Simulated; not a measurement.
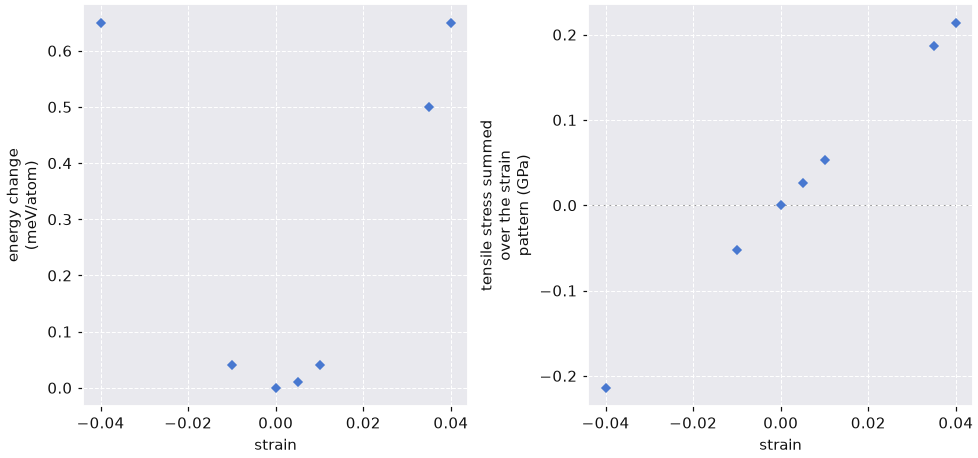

Plotted: energy change and tensile stress summed over the strain pattern against strain for AgCl, space group Fm-3m (No. 225).

Starting cell:
```
CELL_PARAMETERS angstrom
0.00000 2.77315 2.77315
2.77315 0.00000 2.77315
2.77315 2.77315 0.00000
ATOMIC_POSITIONS crystal
Ag 0.50000 0.50000 0.50000
Cl 0.00000 0.00000 0.00000
```

Calculation: homogeneous strain of a crystal along one Voigt pattern with engineering shear, fractional coordinates fixed, by plane-wave density functional theory with PAW datasets, free energies less that of the undisturbed cell; scalar-relativistic. Level: PBE, no spin polarisation.

wave cutoff 420 eV; k mesh 8×8×8; occupations Gaussian; smearing width 0.05 eV; k shift (0, 0, 0) (mesh steps); start as given; strain pattern (0, 0, 0, 1, 0, 0) (xx yy zz yz xz xy with engineering shear).

The points at strain −0.03, −0.01, 0.02 and 0.04 follow from computed ones by symmetry.

The points at strain −0.030, −0.020, 0.015, 0.020, 0.025 and 0.030 are left out of the plot. What values does the calculation give there?

| strain | energy change (meV/atom) | tensile stress summed over the strain pattern (GPa) |
| --- | --- | --- |
| −0.030 | 0.37 | −0.160 |
| −0.020 | 0.16 | −0.106 |
| 0.015 | 0.09 | 0.080 |
| 0.020 | 0.16 | 0.106 |
| 0.025 | 0.25 | 0.133 |
| 0.030 | 0.37 | 0.160 |

Caveats: reference crystal is not relaxed.

Time and hardware: 9 of the runs behind this (PBE single point; inputs of 2 atoms) took 2.8 to 4.3 s of wall time each (median 4 s), on one thread of Arm Neoverse N1 (where recorded). Launch command of the longest: `dft run input.yaml --threads 1 --pin off --max-ram 1228MiB --backend cpu --events-out ev --progress --plain --runs-dir out`. Some hosts were shared with other jobs. The program was a development build.
